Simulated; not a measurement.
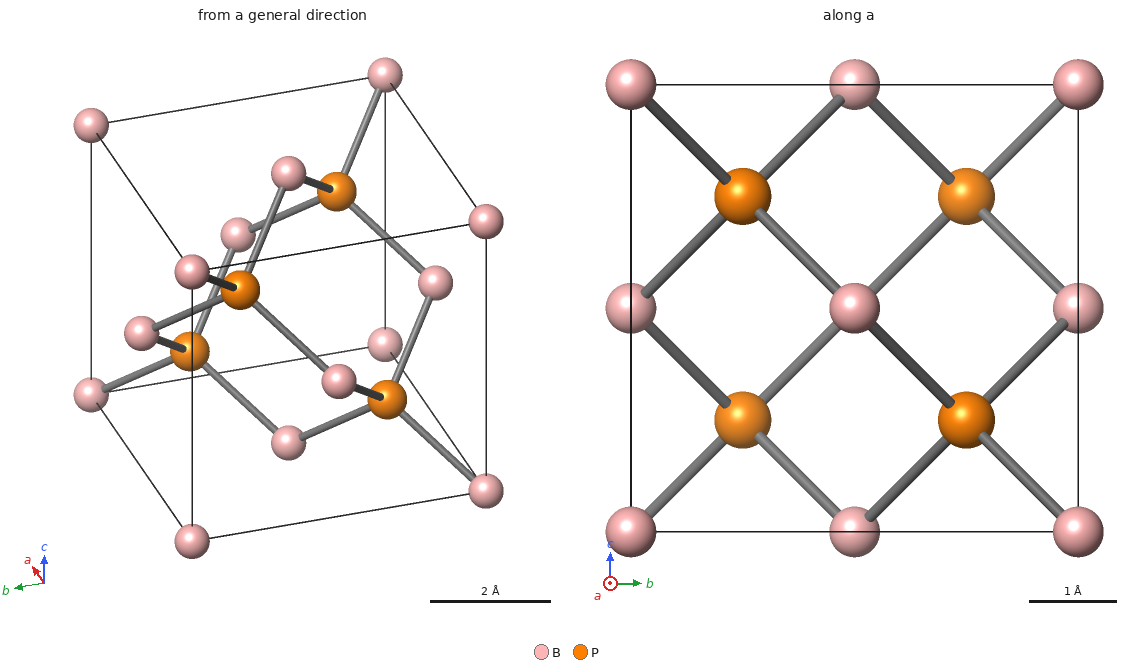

Shown here is a ball-and-stick view of the crystal, taken from a general direction and along the a axis. Atoms at the boundary of the conventional unit cell (the box) are drawn once for each face, edge or corner they touch.

Contacts drawn as bonds: B–P up to 2.59 Å (cut-off distances).

> Formula?

BP. The cell holds 4 B, 4 P, counting shared atoms by their share.

> What space-group symmetry does the structure have?

F-43m (No. 216), with B on 4a and P on 4c.

> What is the name of this structure type?

Zinc blende (sphalerite type).

> Which atoms are bonded to P?

Four B in a tetrahedral arrangement at about 2.2 Å.

> How do the bonded atoms link up through the crystal?

The bonds build a three-dimensional framework.

The structure was taken from a structure as deposited in the Crystallography Open Database, with elements exchanged, so it need not be a known form of the compound. The cell was then strained or its atoms displaced on purpose. An electronic-structure calculation with the program was run on it.

At this level of theory the cell isn't at rest (stretched, at -29 GPa), so its distances can differ from those at equilibrium, the more so the softer the solid.

The PBE single point behind this (2 atoms in its input) took 3.4 s of wall time on one thread (processor not recorded). Command: `dft run input.yaml --threads 1 --pin off --max-ram 1331MiB --backend cpu --events-out ev --progress --plain --runs-dir out`. The program was a development build.
